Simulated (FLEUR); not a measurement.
**AlNi: 5 runs along one coordinate**

System: AlNi (Pm-3m, 2 atoms in the cell).
Method: Kohn-Sham DFT of a periodic cell, WC, all-electron, spin-polarised (FLEUR MaX-R8.1 (later development tree)).

The 5 runs differ only in the geometry, by an even scaling of the cell at fixed fractional positions. The structure derives from an entry of the Crystallography Open Database.

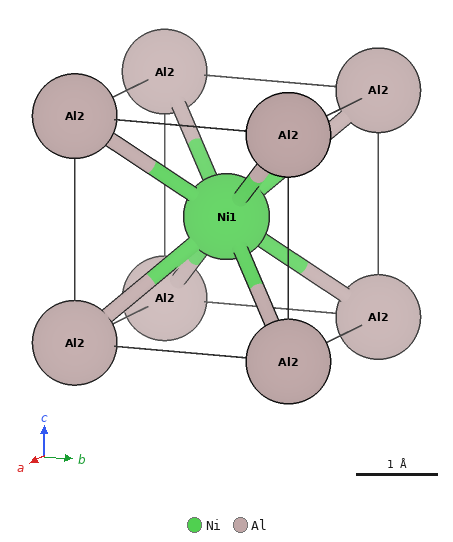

Figure 1. The structure of run 3 (ball-and-stick view of the cell of the calculation, seen slightly off an axis; atoms are numbered from 1 in the order of the input).

**Input of run 3**
```
<?xml version="1.0" encoding="UTF-8" standalone="no"?>
<fleurInput fleurInputVersion="0.39">
   <comment>
      AlNi                                                                                                
   </comment>
   <calculationSetup>
      <cutoffs Kmax="4.92" Gmax="15.3" GmaxXC="15.3" numbands="0"/>
      <scfLoop itmax="60" minDistance="0.00001" maxIterBroyd="15" imix="Anderson" alpha="0.05" precondParam="0.0" spinf="2.0" sdNocoIR="T"/>
      <coreElectrons ctail="T" frcor="F" kcrel="0" coretail_lmax="0"/>
      <xcFunctional name="wc" relativisticCorrections="F"/>
      <magnetism jspins="2"/>
      <soc l_soc="F" theta="0.0" phi="0.0" spav="F"/>
      <expertModes spex="0" secvar="F"/>
      <geometryOptimization l_f="F" forcealpha="1.0" forcemix="BFGS" epsdisp="0.00001" epsforce="0.00001"/>
      <ldaU l_linMix="F" mixParam="0.05" spinf="1.0"/>
   </calculationSetup>
   <cell>
      <bzIntegration valenceElectrons="29.0" mode="hist" fermiSmearingEnergy="0.00183747">
         <kPointListSelection listName="default-1"/>
         <!-- k-points included here -->
         <xi:include xmlns:xi="http://www.w3.org/2001/XInclude" href="kpts.xml"> </xi:include>
      </bzIntegration>
      <!-- symmetry operations included here -->
      <xi:include xmlns:xi="http://www.w3.org/2001/XInclude" href="sym.xml"> </xi:include>
      <bulkLattice scale="1.0000000000">
         <bravaisMatrix>
            <row-1>    5.4443009649725989     0.0000000000000000     0.0000000000000000</row-1>
            <row-2>    0.0000000000000000     5.4443009649725989     0.0000000000000000</row-2>
            <row-3>    0.0000000000000000     0.0000000000000000     5.4443009649725989</row-3>
         </bravaisMatrix>
      </bulkLattice>
   </cell>
   <atomSpecies>
      <species name="Nickel (Ni1.001" element="Ni" atomicNumber="28">
         <mtSphere radius="2.25" gridPoints="767" logIncrement="0.016"/>
         <atomicCutoffs lmax="9" lnonsphr="7"/>
         <electronConfig flipSpins="F">
            <coreConfig>(1s1/2) (2s1/2) (2p1/2) (2p3/2)</coreConfig>
            <valenceConfig>(3s1/2) (3p1/2) (3p3/2) (4s1/2) (3d3/2) (3d5/2)</valenceConfig>
            <stateOccupation state="(3d3/2)" spinUp="1.6" spinDown="1.6"/>
            <stateOccupation state="(3d5/2)" spinUp="2.9005" spinDown="1.8995"/>
         </electronConfig>
         <energyParameters s="4" p="4" d="3" f="4"/>
         <lo type="SCLO" l="0" n="3" eDeriv="0"/>
         <lo type="SCLO" l="1" n="3" eDeriv="0"/>
         <lo type="SCLO" l="1" n="3" eDeriv="1"/>
         <lo type="SCLO" l="2" n="3" eDeriv="2"/>
         <lo type="SCLO" l="3" n="4" eDeriv="2"/>
      </species>
      <species name="Aluminum (Al)" element="Al" atomicNumber="13">
         <mtSphere radius="1.99" gridPoints="677" logIncrement="0.017"/>
         <atomicCutoffs lmax="8" lnonsphr="6"/>
         <electronConfig flipSpins="F">
            <coreConfig>(1s1/2)</coreConfig>
            <valenceConfig>(2s1/2) (2p1/2) (2p3/2) (3s1/2) (3p1/2) (3p3/2)</valenceConfig>
            <stateOccupation state="(3p1/2)" spinUp="0.166667" spinDown="0.166667"/>
            <stateOccupation state="(3p3/2)" spinUp="0.333333" spinDown="0.333333"/>
         </electronConfig>
         <energyParameters s="3" p="3" d="3" f="4"/>
         <lo type="SCLO" l="0" n="2" eDeriv="0"/>
         <lo type="SCLO" l="1" n="2" eDeriv="0"/>
         <lo type="SCLO" l="2" n="3" eDeriv="2"/>
         <lo type="SCLO" l="3" n="4" eDeriv="2"/>
      </species>
   </atomSpecies>
   <atomGroups>
      <atomGroup species="Nickel (Ni1.001">
         <relPos label="                   1">1.000/2.000 1.000/2.000 1.000/2.000</relPos>
         <force calculate="T" relaxXYZ="TTT"/>
      </atomGroup>
      <atomGroup species="Aluminum (Al)">
         <relPos label="                   2">.0000000000 .0000000000 .0000000000</relPos>
         <force calculate="T" relaxXYZ="TTT"/>
      </atomGroup>
   </atomGroups>
   <output dos="F" band="F" slice="F">
      <checks vchk="F" cdinf="F"/>
      <bandDOS minEnergy="-.5*Htr" maxEnergy="0.5*Htr" sigma="0.015" storeEVData="T"/>
      <vacuumDOS vacdos="F" integ="F" star="F" nstars="0" locx1="0.0" locy1="0.0" locx2="0.0" locy2="0.0" nstm="0" tworkf="0.0"/>
      <unfoldingBand unfoldBand="F" supercellX="1" supercellY="1" supercellZ="1"/>
      <plotting iplot="0" polar="F">
         <plot TwoD="T" vec1="  1.0  0.0  0.0" vec2="  0.0  1.0  0.0" vec3="  0.0  0.0  1.0" zero="  0.0  0.0  0.0" file="plot"/>
      </plotting>
      <chargeDensitySlicing numkpt="0" minEigenval="0.0" maxEigenval="0.0" nnne="0" pallst="F"/>
      <specialOutput eonly="F"/>
      <moessbauerParams electricFieldGradient="T" isomerShift="T" coreHyperfine="T" valenceHyperfine="T"/>
      <magneticCircularDichroism mcd="F" energyLo="-10.0" energyUp="0.0"/>
   </output>
  <!-- We include the file relax.xml here to enable relaxations (see documentation) -->
  <xi:include xmlns:xi="http://www.w3.org/2001/XInclude" href="relax.xml"> <xi:fallback/> </xi:include>
</fleurInput>
```

Command:
```bash
inpgen -f crystal.txt -profile fastHighL; fleur_MPI
```

Run 2 has the same physical settings and fractional positions; its lattice vectors (Å) are:
```
   2.842063    0.000000    0.000000
   0.000000    2.842063    0.000000
   0.000000    0.000000    2.842063
```

**Results, with one run withheld**

```csv
run,volume per atom (Å³),"free energy per atom, from the lowest run given (meV)"
1,11.239,11.05
2,11.478,?
3,11.956,0.00
4,12.435,17.50
5,12.674,32.20
```

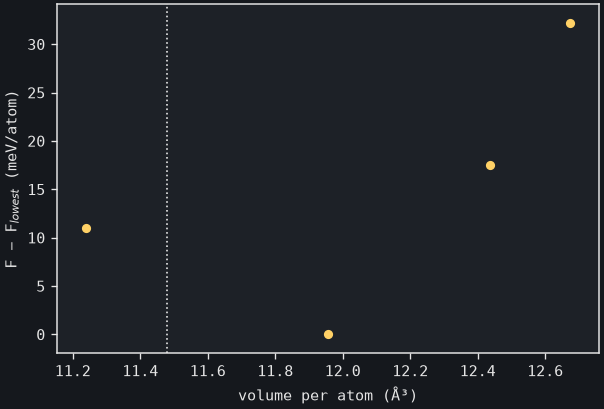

Figure 2. Free energy per atom of the runs given; the dotted line marks run 2.

Fit the runs given and predict run 2.

A quadratic polynomial in V^(−2/3) (the Birch–Murnaghan form), fitted to the 4 runs given, misses them by at most 0.03 meV per atom. With x = V^(−2/3) − 0.19021 Å⁻², it reads F = 2.1663 − 2452.3 x + 3.7707e+05 x² (meV per atom). At run 2 it gives 1.72 meV per atom, and the run itself gives 1.64. The fit has its minimum at 11.752 Å³ per atom, where V d²F/dV² gives 171 GPa: the bulk modulus at this level, since symmetry fixes the shape and the positions.

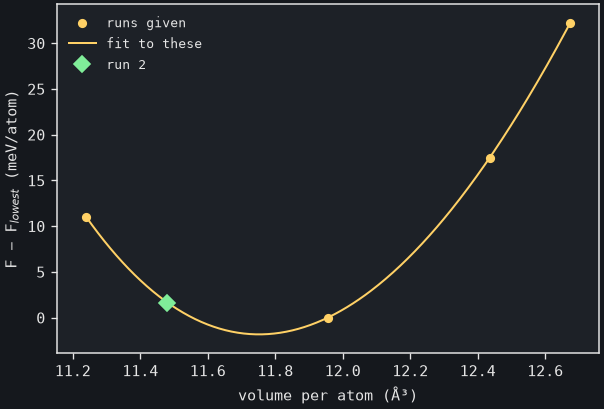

Figure 3. The fit and the withheld run.

**Output (run 2)**
```
Welcome to FLEUR        (www.flapw.de)
      MaX-Release 8.1          (www.max-centre.eu)

 ========== k-point set info ==========
 Selected k-point list: default-1
 k-point list type: mesh
 9 x 9 x 9
 Number of k points: 35

 ------------Calculation Setup---------------------------
 Number of MPI-tasks      :            1
 Number of PE/node        :            1
 Number of OMP-threads    :            1
 Most efficient MPI parallelization for:
           1           5           7          35
 Additional eigenvalue parallelization possible
 Number of basis functions:          390
 Approximate size of matrices (H+S) per k-point:         0.002 GB
 --------------------------------------------------------

 Iteration:     1   Distance:      22.40353013 me/bohr^3

 Iteration:     2   Distance:      20.87076885 me/bohr^3

 Iteration:     3   Distance:      16.79898170 me/bohr^3

 Iteration:     4   Distance:       8.45540247 me/bohr^3

 Iteration:     5   Distance:       8.33386998 me/bohr^3

 Iteration:     6   Distance:      11.73493490 me/bohr^3

 Iteration:     7   Distance:       2.69627486 me/bohr^3

 Iteration:     8   Distance:       2.20354030 me/bohr^3

 Iteration:     9   Distance:       0.57556690 me/bohr^3

 Iteration:    10   Distance:       0.35669037 me/bohr^3

 Iteration:    11   Distance:       0.07243241 me/bohr^3

 Iteration:    12   Distance:       0.07563903 me/bohr^3

 Iteration:    13   Distance:       0.01831063 me/bohr^3

 Iteration:    14   Distance:       0.03329189 me/bohr^3

 Iteration:    15   Distance:       0.00454144 me/bohr^3

 Iteration:    16   Distance:       0.00280023 me/bohr^3

 Iteration:    17   Distance:       0.00120571 me/bohr^3

 Iteration:    18   Distance:       0.00039731 me/bohr^3

 Iteration:    19   Distance:       0.00015374 me/bohr^3

 Iteration:    20   Distance:       0.00013120 me/bohr^3

 Iteration:    21   Distance:       0.00009141 me/bohr^3

 Iteration:    22   Distance:       0.00003739 me/bohr^3

 Iteration:    23   Distance:       0.00001104 me/bohr^3

 Iteration:    24   Distance:       0.00000916 me/bohr^3

 ********************************************************************
 Run finished successfully
 Stop message:
   all done
 ********************************************************************
```

Cost: 5 timed runs behind this (WC equation of state; inputs of 2 atoms) took 1.8 to 2.3 min of wall time each (median 2 min), on one thread of Arm Neoverse N1. The hosts were shared with other jobs, which can slow a run.
